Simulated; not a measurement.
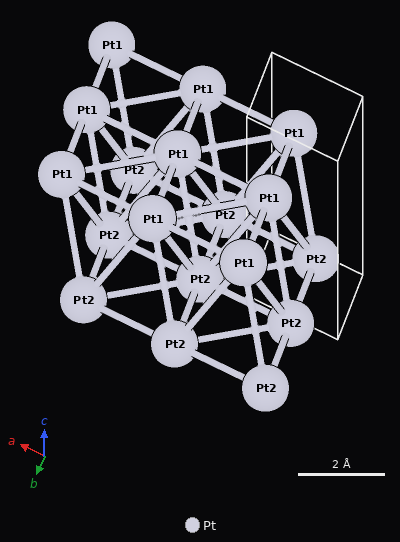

Fig. 1: The input geometry of run A (ball-and-stick view of the cell of the calculation, repeated 3 × 3 × 1, seen at an oblique angle; atoms are numbered from 1 in the order of the input). Near neighbours in the crystal (not all of them lie inside the picture): Pt has 12 Pt at 2.87 to 2.99 Å.

# Mending a single-point calculation on Pt

System: Pt (P6₃/mmc, 2 atoms in the cell).
Method of run A: DFT, PBEsol, plane waves, PAW.

The structure derives from a Materials Project entry. Text and figures count atoms from 1; the logs count them from 0 in places.

## Input, run A
```yaml
crystal:
  lattice:
    - [2.8710922404, 0.0, 0.0]
    - [-1.4355461202, 2.4864388168, 0.0]
    - [0.0, 0.0, 4.98381936]
  atoms:
    - { symbol: Pt, position: [0.6666666667, 0.3333333333, 0.75] }
    - { symbol: Pt, position: [0.3333333333, 0.6666666667, 0.25] }
basis:
  ecutwfc: "20 eV"
kpoints:
  mp_grid: { grid: [18, 18, 10] }
hamiltonian:
  xc: pbesol
scf:
  occupations: { method: gaussian, width: 0.15 }
  max_iter: 100
output:
  forces: true
  eigenvalues: true
  stress: true
```

Command:
```bash
dft run input.yaml --threads 1 --pin off --max-ram 2560MiB --backend cpu --events-out ev --progress --plain --runs-dir out
```

Hardware: 1 thread of Intel Xeon @ 2.50GHz (Skylake/Cascade Lake), 189 GiB of memory available, shared host.

## Output (run A)
```
Error: inconsistent input (basis.ecutwfc, kpoints): the smallest per-k basis holds n_pw = 3 plane waves (k-point 0, counted from 0 among those solved) but the deck needs at least 19 band(s) per channel, and no run solves more bands than the smallest per-k basis has plane waves; raise basis.ecutwfc until the smallest per-k basis, which caps the automatic band count, holds at least 19 plane waves
```

Q: Diagnose this run and give a change of the input that cures it.

A: A setting was made wrong on purpose: a cutoff far too low (`basis.ecutwfc`). The plane-wave basis is far from complete, so energies, forces and above all the stress are wrong. The program refused the input: “inconsistent input (basis.ecutwfc, kpoints): the smallest per-k basis holds n_pw = 3 plane waves (k-point 0, counted from 0 among those solved) but the deck needs at least 19 band(s) per channel, and no run solves more bands than the smallest per-k basis has plane waves …”

A run of the same system that converges differs from this input as follows (lines with − go, lines with + come):
```diff
-  ecutwfc: "20 eV"
+  ecutwfc: 420
-  max_iter: 100
```

## Output, shortened to warnings, some set-up lines, iterations and results (run B)
```
Basis set: ecut = 420 eV, 713 PW (Γ), exchange–correlation on 40×40×72 points (8 copies of the dense FFT grid, shifted against one another)
Symmetry: 24 space group operations
k-points: 222 of 3240
Initial density: superposition of atomic densities (neutral atoms: chi_scale 0, normalization atom), corrected by the library's trained network
[...]
SCF iter   1: F=—  HF=-24766.963732 eV  |F-HF|=—  |Δ(HF+E_count)|=         —  Δρ=9.19e-3  dr2=2.19e-2  ethr=1.77e-3  ⟨swp⟩=4.8  Hψ=18145  notcnv=0
SCF iter   2: F=—  HF=-24766.960289 eV  |F-HF|=—  |Δ(HF+E_count)|=   3.44e-3  Δρ=4.39e-3  dr2=5.16e-3  ethr=6.07e-5  ⟨swp⟩=2.3  Hψ=8406  notcnv=0
SCF iter   3: F=—  HF=-24766.958995 eV  |F-HF|=—  |Δ(HF+E_count)|=   1.29e-3  Δρ=6.78e-4  dr2=1.00e-4  ethr=1.43e-5  ⟨swp⟩=2.0  Hψ=6883  notcnv=0
SCF iter   4: F=—  HF=-24766.959002 eV  |F-HF|=—  |Δ(HF+E_count)|=   7.01e-6  Δρ=1.18e-4  dr2=4.52e-6  ethr=2.78e-7  ⟨swp⟩=2.1  Hψ=7802  notcnv=0
SCF iter   5: F=—  HF=-24766.959006 eV  |F-HF|=—  |Δ(HF+E_count)|=   3.48e-6  Δρ=3.17e-5  dr2=2.39e-7  ethr=1.25e-8  ⟨swp⟩=1.5  Hψ=6863  notcnv=0
SCF iter   6: F=-24766.959006 eV  HF=-24766.959006 eV  |F-HF|=3.10e-9  |Δ(HF+E_count)|=   1.77e-8  Δρ=7.52e-6  dr2=1.54e-8  ethr=2.78e-10  ⟨swp⟩=4.1  Hψ=16577  notcnv=0
SCF 1 converged in 6 iterations: F = -24766.959006 eV  dr2 = 1.54e-8
SCF converged after 6 iterations
Free energy (F): -24766.959006 eV
Harris-Foulkes:  -24766.959006 eV  (|F-HF|=3.10e-9)
Internal energy: -24766.907312 eV  (E = F + TS)
E sigma→0 (E₀):  -24766.933159 eV
Entropy (-TS):   -0.051694 eV (-25.847 meV/atom)
Fermi energy:    18.493037 eV
--- Per-component energies (eV) ---
  E_band       = -407.330018
  E_kinetic    = 1265.925969
  E_local      = -3365.599799  (includes V_loc(G=0)·N_el)
  E_nonlocal   = 406.703453
  E_hartree    = 1232.597726
  E_xc         = -516.008133
  E_vxc        = -598.612152  (∫ρ·V_xc dr)
  E_paw        = -18632.071269  (= ΣΔE_a)
  E_vpaw       = -580.938358  (= ΣTr[D̂ρ^β])
  E_aug_tail   = 0.000373  (compensation charges beyond the density's cutoff)
  E_ewald      = -5159.029596
  E_core_change = 0.573962  (= ΣΔE_core)
  E_smearing   = -0.051694  (= −TS)
  E_closure    = 0.000000  (closes the sum)
  Σ components = -24766.959006   (vs F -24766.959006, Δ=0.00e0)
--- Forces (eV/Å), atoms counted from 1 ---
  atom   1  Pt    -0.00000000     0.00000000    -0.00000000
  atom   2  Pt     0.00000000     0.00000000     0.00000000
  max |Σ_I F_I| component: 9.25e-18 eV/Å
--- Stress (GPa, compression-positive) ---
      -30.189504       0.000000      -0.000000
        0.000000     -30.189504       0.000000
       -0.000000       0.000000     -27.252870
  P = ⅓ Tr σ = -29.2106 GPa (-292.106 kbar)
```

## The two runs side by side

```tsv
quantity	run A	run B
outcome	refused	converged
free energy per atom (eV)	–	−12383.4795
gap on the mesh (eV)	–	0.00
pressure (GPa)	–	−29.21
volume per atom (Å³)	–	17.79
largest force (eV/Å)	–	0.000
SCF iterations	–	6
irreducible k-points	–	222
plane waves at Γ	–	713
```

Notes on run B: Spin–orbit coupling is left out, which matters for Pt. The cell is under a tension of 29 GPa at this level, so it is not at its volume of zero pressure.
